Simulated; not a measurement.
# ZrO₂: band-structure calculation

- system: ZrO₂ (6 atoms in the cell)
- method: DFT, PBEsol, all-electron LAPW, scalar-relativistic, no spin polarisation

The structure derives from an entry of the Crystallography Open Database. It belongs to a series of runs on one base structure; here: equal xy, yz and zx shear strains of +1 %. Figures and captions count atoms from 1; the log counts them from 0 in places.

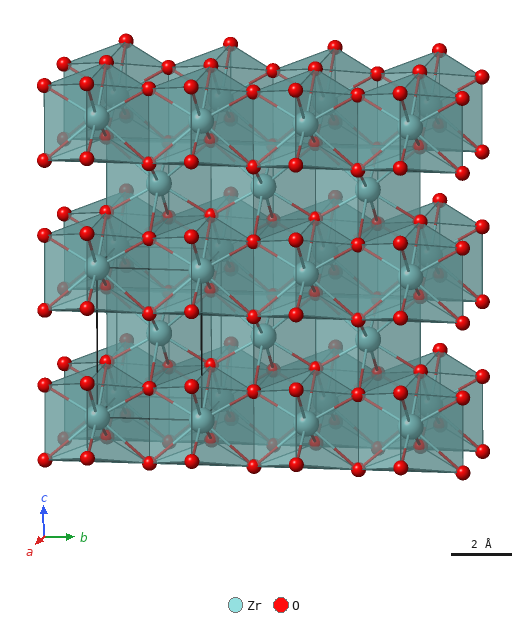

The structure as given in the input (polyhedral view of the cell of the calculation, repeated 1 × 3 × 2, seen slightly off an axis; polyhedra are completed across the faces of the cell).

Key numbers

- outcome: converged
- space group (tolerance 0.01 Å): C2/c (15)
- electrons in bands (core shells apart): 92
- free energy: −203921.7743 eV
- Fermi energy: 14.427 eV
- gap on the k-point mesh: 3.95 eV
- pressure: −1.96 GPa
- largest force (length of the vector): 0.137 eV/Å
- hardware: 2 threads of Arm Neoverse V2, 112 GiB of memory available, shared host
- wall time: 54 s (CPU time 1.8 min)
- peak memory: 0.73 GiB

Input
```yaml
crystal:
  lattice:
    - [3.5961, 0.0179805, 0.0179805]
    - [0.0179805, 3.5961, 0.0179805]
    - [0.025885, 0.025885, 5.177]
  atoms:
    - { symbol: Zr, position: [0.0, 0.0, 0.0] }
    - { symbol: Zr, position: [0.5, 0.5, 0.5] }
    - { symbol: O, position: [0.0, 0.5, 0.203] }
    - { symbol: O, position: [0.0, 0.5, 0.703] }
    - { symbol: O, position: [0.5, 0.0, 0.297] }
    - { symbol: O, position: [0.5, 0.0, 0.797] }
kpoints:
  mp_grid: { grid: [6, 6, 4] }
  band_path:
    path:
      - [0.0, 0.0, 0.0]
      - [0.4950862661, -0.4950862661, 0.0]
      - [-0.4950862661, -0.5049137339, 0.0]
      - [-0.5, -0.5, 0.0]
      - [0.0, 0.0, 0.0]
      - [-0.5, -0.5, -0.5]
      - [-0.4916730386, -0.5083269614, -0.5]
      - [0.4916730386, -0.4916730386, -0.5]
      - [0.0, 0.0, -0.5]
    npoints: 5
scf:
  occupations: { method: fermi_dirac, width: 0.01 }
hamiltonian:
  xc: pbesol
  pseudopotentials: { kind: all_electron, lapw: { basis_error: 0.0005 } }
output:
  forces: true
  stress: true
  eigenvalues: true
```

Launched with:
```bash
dft run input.yaml --threads 2 --pin off --max-ram 8192MiB --backend cpu --events-out ev --progress --plain --runs-dir out
```

Output
```
LAPW: plane waves up to 10.005 Å⁻¹, error target 5.0e-4 eV per atom; small_component_spin mean_spin; O in spheres of 0.977 Å, 8 of its electrons in bands, Dirac shells []; Zr in spheres of 1.097 Å, 30 of its electrons in bands, Dirac shells [] (how accurate: hamiltonian.pseudopotentials.lapw.basis_error, Limitations)
Engine: dft, aarch64-unknown-linux-gnu
Pseudopotentials: kind: all_electron
Pseudopotential: Zr, LAPW, valence charge 30, lapw/all_electron/scalar/gaussian/Zr, Koelling and Harmon's equation, gaussian nucleus
Pseudopotential: O, LAPW, valence charge 8, lapw/all_electron/scalar/gaussian/O, Koelling and Harmon's equation, gaussian nucleus
Functional definition: PBEsol
  exchange = pbesol_x
  correlation = pbesol_c
Crystal: 6 atoms, lattice volume = 66.944 Å³
Basis set: ecut = 381.4123766682151 eV, 1111 PW (Γ), exchange–correlation at level 2
Bands: 56, of which v1, the nominal top of the filled ones, is band 46 counted from 1 (45 counted from 0)
Symmetry: 4 space group operations
Space group: C2/c (ITA 15), of the structure as read, at distance tolerance 4.1e-5 Å
k-points: 47 of 144
Non-local potential: Zr, projectors of the file, none
Non-local potential: O, projectors of the file, none
Initial density: superposition of atomic densities (chi_scale 0.1, normalization cell, long waves kept (reshape's long-wave potential 0.00 eV rms))
Initial wavefunctions: plane waves of lowest kinetic energy (no species holds an atomic orbital)
Functional: x = pbesol(κ = 0.804, μ = 0.12345679012345678), c = pbesol(β = 0.046)
iter 1 solved again at ethr=1.53e-2 eV; its pass at ethr=1.00e-1 eV (dr2=1.41e1 eV) is discarded
SCF iter   1: F=—  HF=-203929.563050 eV  |F-HF|=—  |Δ(HF+E_count)|=         —  Δρ=1.34e-1  dr2=1.41e1  ethr=1.53e-2  ⟨swp⟩=2.0  Hψ=16711  notcnv=0
preconditioner: auto → Resta (q_TF=auto, 2.877 Å⁻¹)  ε∞=3.4  [insulator: Δε(μ)=7.287 eV  Ē_g=19.371 eV  σ=0.010 eV  W_gap=1.00  n_scr=28 (ndim 8)  ℏωp=30.1 eV  f_vac=0.003  D(μ)=0.00/eV (n_scr^D=0)  ε∞_Penn≈3.4]
iter 2 solved again at ethr=2.19e-4 eV; its pass at ethr=1.53e-2 eV (dr2=2.01e-1 eV) is discarded
SCF iter   2: F=—  HF=-203922.610379 eV  |F-HF|=—  |Δ(HF+E_count)|=    6.95e0  Δρ=2.54e-2  dr2=2.01e-1  ethr=2.19e-4  ⟨swp⟩=2.2  Hψ=13479  notcnv=0
SCF iter   3: F=—  HF=-203921.903254 eV  |F-HF|=—  |Δ(HF+E_count)|=   7.07e-1  Δρ=3.18e-2  dr2=8.55e-1  ethr=2.19e-4  ⟨swp⟩=3.0  Hψ=9026  notcnv=0
SCF iter   4: F=—  HF=-203921.828187 eV  |F-HF|=—  |Δ(HF+E_count)|=         —  Δρ=1.06e-2  dr2=8.63e-2  ethr=2.19e-4  ⟨swp⟩=3.0  Hψ=8896  notcnv=0
the basis was enlarged: its passes take 599.7 KiB over the memory plan, 2 of 2 planned eigensolver slots
SCF iter   5: F=—  HF=-203921.784451 eV  |F-HF|=—  |Δ(HF+E_count)|=   4.37e-2  Δρ=4.43e-3  dr2=1.40e-2  ethr=9.38e-5  ⟨swp⟩=3.0  Hψ=8133  notcnv=0
SCF iter   6: F=—  HF=-203921.774132 eV  |F-HF|=—  |Δ(HF+E_count)|=   1.03e-2  Δρ=6.26e-4  dr2=4.08e-4  ethr=1.52e-5  ⟨swp⟩=2.1  Hψ=7996  notcnv=0
SCF iter   7: F=—  HF=-203921.774261 eV  |F-HF|=—  |Δ(HF+E_count)|=   1.29e-4  Δρ=3.04e-4  dr2=9.29e-5  ethr=4.44e-7  ⟨swp⟩=3.0  Hψ=7736  notcnv=0
SCF iter   8: F=—  HF=-203921.774268 eV  |F-HF|=—  |Δ(HF+E_count)|=   6.74e-6  Δρ=9.75e-5  dr2=8.98e-6  ethr=1.01e-7  ⟨swp⟩=3.0  Hψ=7627  notcnv=0
SCF iter   9: F=—  HF=-203921.774267 eV  |F-HF|=—  |Δ(HF+E_count)|=   4.66e-7  Δρ=1.64e-5  dr2=2.42e-7  ethr=9.76e-9  ⟨swp⟩=3.0  Hψ=7595  notcnv=0
SCF iter  10: F=-203921.774267 eV  HF=-203921.774267 eV  |F-HF|=4.95e-10  |Δ(HF+E_count)|=   6.45e-8  Δρ=9.84e-7  dr2=5.05e-10  ethr=2.63e-10  ⟨swp⟩=2.7  Hψ=7574  notcnv=0
SCF 1 converged in 10 iterations: F = -203921.774267 eV  dr2 = 5.05e-10
```

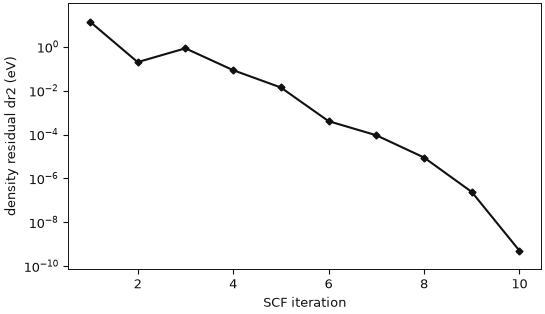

Convergence of the self-consistent field: density residual dr2 against the SCF iteration. The residual comes down, with one marked jump up, by a factor of about 4, at step 3.

```
NSCF: frozen V_eff on 41 k-points
SCF converged after 10 iterations
Free energy (F): -203921.774267 eV
Harris-Foulkes:  -203921.774267 eV  (|F-HF|=4.95e-10)
Internal energy: -203921.774267 eV  (E = F + TS)
E sigma→0 (E₀):  -203921.774267 eV
Fermi energy:    14.427062 eV
--- Per-component energies (eV) ---
  E_band       = -12204.060881
  E_kinetic    = 210326.559425
  E_xc         = -7016.839815
  E_electrostatic = -407231.493877  (all electrons and nuclei)
  E_smearing   = -0.000000  (= −TS)
  E_closure    = 0.000000  (closes the sum)
  E_atoms      = -203864.246516  (free atoms, spherical and without spin; not in F)
  Σ components = -203921.774267   (vs F -203921.774267, Δ=0.00e0)
  Basis errors (estimates in eV, not in F): energy 2.3e-4 per atom: plane waves 2.1e-4 (1.2e-4 summed), levels above the bands 2.0e-309, relativity 4.4e-8, radial functions 2.4e-5, core shells 1.8e-10; eigenvalues (radial functions only) 3.1e-6; not estimated: angular momenta, meshes, grids; target (lapw.basis_error) 5.0e-4; muffin-tin radii O 0.977 Å, Zr 1.097 Å
--- Forces (eV/Å), atoms counted from 1 ---
  atom   1  Zr    -0.09662709     0.09662709     0.00000000
  atom   2  Zr     0.09662709    -0.09662709     0.00000000
  atom   3  O      0.03071533    -0.08187243    -0.06040038
  atom   4  O     -0.08187243     0.03071533    -0.06040038
  atom   5  O     -0.03071533     0.08187243     0.06040038
  atom   6  O      0.08187243    -0.03071533     0.06040038
  max |Σ_I F_I| component: 2.78e-17 eV/Å
--- Stress (GPa, compression-positive) ---
       -2.287239      -1.695640      -0.861910
       -1.695640      -2.287239      -0.861910
       -0.861910      -0.861910      -1.310675
  P = ⅓ Tr σ = -1.9617 GPa (-19.617 kbar)
--- Band table (eV; the first three rows and the last of 47) ---
  k-point 0: bands = ["-489.3638", "-489.3638", "-489.3638", "-489.3638", "-384.4455", "-384.4455", "-297.5757", "-297.5757", "-297.5731", "-297.5731", "-297.5717", "-297.5717", "-155.0220", "-155.0220", "-155.0193", "-155.0193", "-155.0092", "-155.0092", "-155.0080", "-155.0080", "-155.0046", "-155.0046", "-34.8348", "-34.7776", "-13.4607", "-12.9089", "-12.8958", "-12.7689", "-12.7448", "-12.7400", "-5.0886", "-3.8233", "-3.1168", "-2.8100", "7.3581", "7.7200", "7.8612", "7.8747", "9.9253", "9.9862", "11.1091", "11.2216", "11.8917", "12.2929", "12.3332", "12.3614", "16.3931", "16.8931", "17.5290", "17.6956", "19.0369", "19.2129", "20.4286", "20.5011", "22.1653", "22.1996"]
  k-point 1: bands = ["-489.3638", "-489.3638", "-489.3638", "-489.3638", "-384.4455", "-384.4455", "-297.5757", "-297.5757", "-297.5731", "-297.5731", "-297.5717", "-297.5717", "-155.0220", "-155.0220", "-155.0193", "-155.0193", "-155.0092", "-155.0092", "-155.0080", "-155.0080", "-155.0046", "-155.0046", "-34.8264", "-34.7860", "-13.3713", "-12.8854", "-12.8841", "-12.8734", "-12.7691", "-12.7631", "-4.8162", "-3.6907", "-3.4389", "-2.9705", "7.8757", "8.0352", "8.0577", "8.2916", "9.3389", "9.4023", "10.9567", "11.4609", "11.5899", "11.6677", "12.3472", "12.3997", "16.5550", "17.1296", "17.4744", "17.6000", "19.6995", "20.0647", "20.5388", "20.5866", "21.7639", "21.7891"]
  k-point 2: bands = ["-489.3638", "-489.3638", "-489.3638", "-489.3638", "-384.4455", "-384.4455", "-297.5757", "-297.5757", "-297.5731", "-297.5731", "-297.5717", "-297.5717", "-155.0220", "-155.0220", "-155.0193", "-155.0193", "-155.0092", "-155.0092", "-155.0080", "-155.0080", "-155.0046", "-155.0046", "-34.8063", "-34.8063", "-13.1405", "-13.1405", "-12.8291", "-12.8291", "-12.8169", "-12.8169", "-4.1480", "-4.1480", "-3.3476", "-3.3476", "8.4890", "8.4890", "8.6681", "8.6681", "9.2475", "9.2475", "9.7475", "9.7475", "11.9456", "11.9456", "12.4207", "12.4207", "16.9786", "16.9786", "17.5536", "17.5536", "20.8328", "20.8328", "21.0356", "21.0356", "21.1759", "21.1759"]
  k-point 46: bands = ["-489.3638", "-489.3638", "-489.3638", "-489.3638", "-384.4455", "-384.4455", "-297.5757", "-297.5757", "-297.5731", "-297.5731", "-297.5717", "-297.5717", "-155.0220", "-155.0220", "-155.0193", "-155.0193", "-155.0092", "-155.0092", "-155.0080", "-155.0080", "-155.0046", "-155.0046", "-34.7718", "-34.7718", "-13.2664", "-13.2664", "-13.2640", "-13.2640", "-12.9173", "-12.9173", "-3.2942", "-3.2942", "-3.2531", "-3.2531", "8.1314", "8.1314", "8.4527", "8.4527", "10.5887", "10.5887", "10.6110", "10.6110", "11.0569", "11.0569", "12.4134", "12.4134", "17.5839", "17.5839", "17.9796", "17.9796", "18.9474", "18.9474", "19.0058", "19.0058", "20.6686", "20.6686"]
```

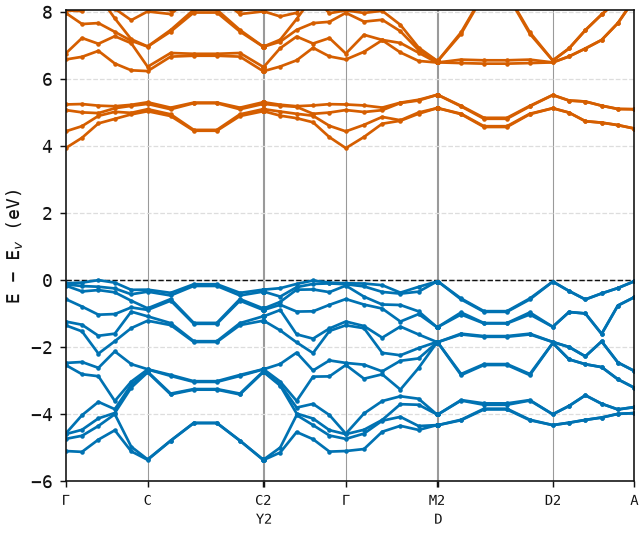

Band structure along Γ–C–C2–Y2–Γ–M2–D–D2–A, with energies from the valence-band top. There is a gap of 3.94 eV on this path, indirect, from between Γ and C to Γ.

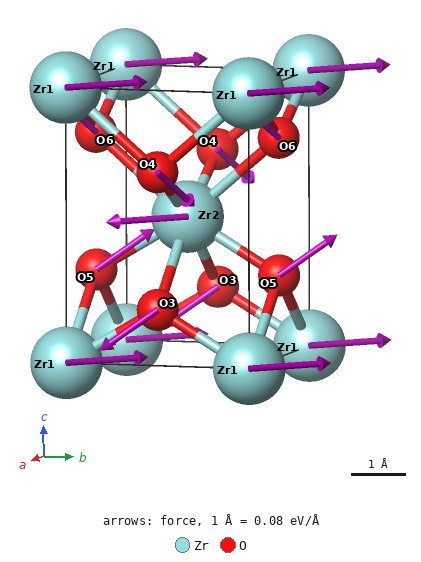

Forces on the atoms as pink arrows (ball-and-stick view of the cell of the calculation, seen slightly off an axis; atoms are numbered from 1 in the order of the input). The largest act on Zr1, Zr2 (0.14 eV/Å); all 4 O atoms (0.11 eV/Å). The geometry is not a stationary point of this energy.
